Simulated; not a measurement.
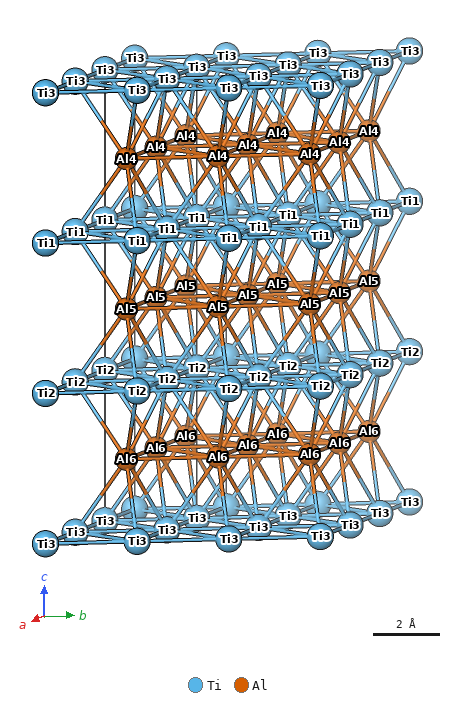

Figure 1. The structure (ball-and-stick view of the reduced cell, repeated 3 × 3 × 1, seen slightly off an axis; atoms are numbered from 1 in the order of the input).

**What a change does: single-point calculation on TiAl**

System: TiAl (P-6m2, 6 atoms in the cell).
Method of run A: DFT, PBEsol, dispersion d4, plane waves, PAW, no spin polarisation.

The structure derives from a Materials Project entry. Text and figures count atoms from 1; the logs count them from 0 in places.

**Input file, run A**
```yaml
crystal:
  lattice:
    - [-2.847821285, 0.0, 0.0]
    - [-1.4239106425, -2.4662855783, 0.0]
    - [0.0, 0.0, 13.8598342185]
  atoms:
    - { symbol: Ti, position: [0.0, 1.0, 0.3333333333] }
    - { symbol: Ti, position: [0.0, 1.0, 0.6666666667] }
    - { symbol: Ti, position: [0.0, 1.0, 0.0] }
    - { symbol: Al, position: [0.3333333333, 0.3333333333, 0.1666666667] }
    - { symbol: Al, position: [0.3333333333, 0.3333333333, 0.5] }
    - { symbol: Al, position: [0.3333333333, 0.3333333333, 0.8333333333] }
basis:
  ecutwfc: 420
kpoints:
  mp_grid: { grid: [24, 24, 5] }
hamiltonian:
  xc: pbesol
  dispersion: d4
scf:
  occupations: { method: gaussian, width: 0.15 }
  initial_density: { chi_scale: 0.1 }
output:
  forces: true
  eigenvalues: true
  stress: true
```

Command:
```bash
dft run input.yaml --threads 2 --pin off --max-ram 5120MiB --backend cpu --events-out ev --progress --plain --runs-dir out
```

Hardware: 2 threads of Arm Neoverse N1, 24 GiB of memory available, shared host.

**Output, shortened to warnings, some set-up lines, iterations and results (run A)**
```
Basis set: ecut = 420 eV, 1919 PW (Γ), exchange–correlation on 40×40×192 points (8 copies of the dense FFT grid, shifted against one another)
Symmetry: 36 space group operations
k-points: 183 of 2880 (time reversal used)
Initial density: superposition of atomic densities (chi_scale 0.1, normalization cell, long waves kept (reshape's long-wave potential 0.00 eV rms))
[...]
SCF iter   1: F=—  HF=-8998.863798 eV  |F-HF|=—  |Δ(HF+E_count)|=         —  Δρ=4.29e-2  dr2=2.60e0  ethr=3.10e-3  ⟨swp⟩=5.4  Hψ=23316  notcnv=0
SCF iter   2: F=—  HF=-8998.241594 eV  |F-HF|=—  |Δ(HF+E_count)|=   6.22e-1  Δρ=2.34e-2  dr2=1.04e0  ethr=3.10e-3  ⟨swp⟩=2.2  Hψ=9038  notcnv=0  defer=174
SCF iter   3: F=—  HF=-8997.888350 eV  |F-HF|=—  |Δ(HF+E_count)|=   3.53e-1  Δρ=5.05e-3  dr2=4.28e-2  ethr=2.30e-3  ⟨swp⟩=2.2  Hψ=8067  notcnv=0  defer=174
SCF iter   4: F=—  HF=-8997.871127 eV  |F-HF|=—  |Δ(HF+E_count)|=   1.72e-2  Δρ=1.04e-3  dr2=9.29e-4  ethr=9.51e-5  ⟨swp⟩=2.0  Hψ=8632  notcnv=0  defer=166
SCF iter   5: F=—  HF=-8997.870797 eV  |F-HF|=—  |Δ(HF+E_count)|=   3.31e-4  Δρ=2.73e-4  dr2=1.09e-4  ethr=2.06e-6  ⟨swp⟩=2.0  Hψ=7097  notcnv=0  defer=166
SCF iter   6: F=—  HF=-8997.870765 eV  |F-HF|=—  |Δ(HF+E_count)|=   3.15e-5  Δρ=5.21e-5  dr2=1.66e-6  ethr=2.43e-7  ⟨swp⟩=2.2  Hψ=6811  notcnv=0  defer=166
SCF iter   7: F=—  HF=-8997.870679 eV  |F-HF|=—  |Δ(HF+E_count)|=   8.61e-5  Δρ=1.34e-5  dr2=1.73e-7  ethr=2.22e-10  ⟨swp⟩=8.2  Hψ=23205  notcnv=0
SCF iter   8: F=-8997.870679 eV  HF=-8997.870679 eV  |F-HF|=3.73e-9  |Δ(HF+E_count)|=   4.30e-8  Δρ=2.21e-6  dr2=5.44e-9  ethr=2.22e-10  ⟨swp⟩=4.1  Hψ=15532  notcnv=0
SCF 1 converged in 8 iterations: F = -8997.870679 eV  dr2 = 5.44e-9
SCF converged after 8 iterations
Free energy (F): -8997.870679 eV
Harris-Foulkes:  -8997.870679 eV  (|F-HF|=3.73e-9)
Internal energy: -8997.782024 eV  (E = F + TS)
E sigma→0 (E₀):  -8997.826351 eV
Entropy (-TS):   -0.088655 eV (-14.776 meV/atom)
Fermi energy:    10.694540 eV
--- Per-component energies (eV) ---
  E_band       = -493.900709
  E_kinetic    = 888.806070
  E_local      = -3426.971700  (includes V_loc(G=0)·N_el)
  E_nonlocal   = 60.074381
  E_hartree    = 1480.621109
  E_xc         = -409.877644
  E_vxc        = -454.005614  (∫ρ·V_xc dr)
  E_paw        = -4432.394395  (= ΣΔE_a)
  E_vpaw       = -523.051033  (= ΣTr[D̂ρ^β])
  E_aug_tail   = 0.000338  (compensation charges beyond the density's cutoff)
  E_ewald      = -3157.532088
  E_disp       = -0.983666  (pairwise vdW)
  E_core_change = 0.475570  (= ΣΔE_core)
  E_smearing   = -0.088655  (= −TS)
  E_closure    = 0.000000  (closes the sum)
  Σ components = -8997.870679   (vs F -8997.870679, Δ=0.00e0)
--- Forces (eV/Å), atoms counted from 1 ---
  atom   1  Ti     0.00000000     0.00000000     0.00000000
  atom   2  Ti     0.00000000     0.00000000    -0.00000000
  atom   3  Ti     0.00000000     0.00000000    -0.00000000
  atom   4  Al    -0.00000000    -0.00000000     0.00000000
  atom   5  Al     0.00000000    -0.00000000     0.00000000
  atom   6  Al     0.00000000    -0.00000000    -0.00000000
  max |Σ_I F_I| component: 2.91e-16 eV/Å
--- Stress (GPa, compression-positive) ---
       -1.430903       0.000000       0.000000
       -0.000000      -1.430903       0.000000
        0.000000       0.000000      -1.747179
  P = ⅓ Tr σ = -1.5363 GPa (-15.363 kbar)
```

The input of run B differs as follows (lines with − go, lines with + come):
```diff
-  dispersion: d4
-  initial_density: { chi_scale: 0.1 }
+  write_density: true
+  write_potential: true
+  elf: true
+  volumetric_format: npy
```

What does this change do to the results?

The total energies belong to different models, so their difference says nothing on which is more stable or more accurate. The pressure goes from −1.54 to 0.03 GPa. The dispersion correction adds attraction between all atoms, which pulls the cell inwards and lowers the pressure. The SCF takes 6 iterations against 8. The two runs start from different initial densities, which also moves the count.

**Output, shortened to warnings, some set-up lines, iterations and results (run B)**
```
Basis set: ecut = 420 eV, 1919 PW (Γ), exchange–correlation on 40×40×192 points (8 copies of the dense FFT grid, shifted against one another)
Symmetry: 36 space group operations
k-points: 183 of 2880 (time reversal used)
Initial density: superposition of atomic densities (neutral atoms: chi_scale 0, normalization atom), corrected by the library's trained network
[...]
SCF iter   1: F=—  HF=-8996.911217 eV  |F-HF|=—  |Δ(HF+E_count)|=         —  Δρ=9.35e-3  dr2=1.20e-1  ethr=1.77e-3  ⟨swp⟩=5.4  Hψ=23205  notcnv=0
SCF iter   2: F=—  HF=-8996.889905 eV  |F-HF|=—  |Δ(HF+E_count)|=   2.13e-2  Δρ=3.07e-3  dr2=1.43e-2  ethr=2.67e-4  ⟨swp⟩=2.2  Hψ=8419  notcnv=0  defer=167
SCF iter   3: F=—  HF=-8996.887179 eV  |F-HF|=—  |Δ(HF+E_count)|=   2.73e-3  Δρ=6.49e-4  dr2=4.07e-4  ethr=3.17e-5  ⟨swp⟩=2.0  Hψ=6521  notcnv=0  defer=167
SCF iter   4: F=—  HF=-8996.887107 eV  |F-HF|=—  |Δ(HF+E_count)|=   7.22e-5  Δρ=1.35e-4  dr2=1.69e-5  ethr=9.05e-7  ⟨swp⟩=2.1  Hψ=7237  notcnv=0  defer=167
SCF iter   5: F=—  HF=-8996.887013 eV  |F-HF|=—  |Δ(HF+E_count)|=   9.42e-5  Δρ=2.79e-5  dr2=5.00e-7  ethr=3.75e-8  ⟨swp⟩=2.4  Hψ=6668  notcnv=0  defer=167
SCF iter   6: F=-8996.887013 eV  HF=-8996.887013 eV  |F-HF|=1.41e-8  |Δ(HF+E_count)|=   1.57e-7  Δρ=6.11e-6  dr2=2.73e-8  ethr=2.22e-10  ⟨swp⟩=10.9  Hψ=32520  notcnv=0
SCF 1 converged in 6 iterations: F = -8996.887013 eV  dr2 = 2.73e-8
SCF converged after 6 iterations
Free energy (F): -8996.887013 eV
Harris-Foulkes:  -8996.887013 eV  (|F-HF|=1.41e-8)
Internal energy: -8996.798358 eV  (E = F + TS)
E sigma→0 (E₀):  -8996.842685 eV
Entropy (-TS):   -0.088655 eV (-14.776 meV/atom)
Fermi energy:    10.694543 eV
--- Per-component energies (eV) ---
  E_band       = -493.900585
  E_kinetic    = 888.805777
  E_local      = -3426.968804  (includes V_loc(G=0)·N_el)
  E_nonlocal   = 60.074312
  E_hartree    = 1480.618472
  E_xc         = -409.877698
  E_vxc        = -454.005668  (∫ρ·V_xc dr)
  E_paw        = -4432.394237  (= ΣΔE_a)
  E_vpaw       = -523.051765  (= ΣTr[D̂ρ^β])
  E_aug_tail   = 0.000338  (compensation charges beyond the density's cutoff)
  E_ewald      = -3157.532088
  E_core_change = 0.475570  (= ΣΔE_core)
  E_smearing   = -0.088655  (= −TS)
  E_closure    = 0.000000  (closes the sum)
  Σ components = -8996.887013   (vs F -8996.887013, Δ=0.00e0)
--- Forces (eV/Å), atoms counted from 1 ---
  atom   1  Ti     0.00000000     0.00000000     0.00000000
  atom   2  Ti     0.00000000     0.00000000    -0.00000000
  atom   3  Ti     0.00000000     0.00000000    -0.00000000
  atom   4  Al     0.00000000    -0.00000000     0.00000000
  atom   5  Al     0.00000000    -0.00000000     0.00000000
  atom   6  Al     0.00000000    -0.00000000     0.00000000
  max |Σ_I F_I| component: 2.75e-16 eV/Å
--- Stress (GPa, compression-positive) ---
        0.100957       0.000000       0.000000
        0.000000       0.100957       0.000000
        0.000000       0.000000      -0.124044
  P = ⅓ Tr σ = 0.0260 GPa (0.260 kbar)
```

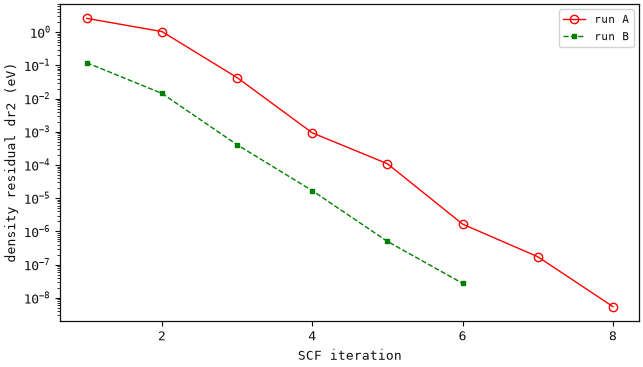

Figure 2. Convergence of the two runs: density residual dr2 against the SCF iteration. Run A takes 8 iterations in all, and run B takes 6.

**The two runs side by side**

| quantity | run A | run B |
| --- | --- | --- |
| outcome | converged | converged |
| free energy per atom (eV) | −1499.6451 | −1499.4812 |
| energy per atom, smearing taken to zero (eV) | −1499.6377 | −1499.4738 |
| gap on the mesh (eV) | 0.00 | 0.00 |
| pressure (GPa) | −1.54 | 0.03 |
| largest force (eV/Å) | 0.000 | 0.000 |
| SCF iterations | 8 | 6 |
| irreducible k-points | 183 | 183 |
| plane waves at Γ | 1919 | 1919 |
| wall time (shared host) | 45 s | 48 s |
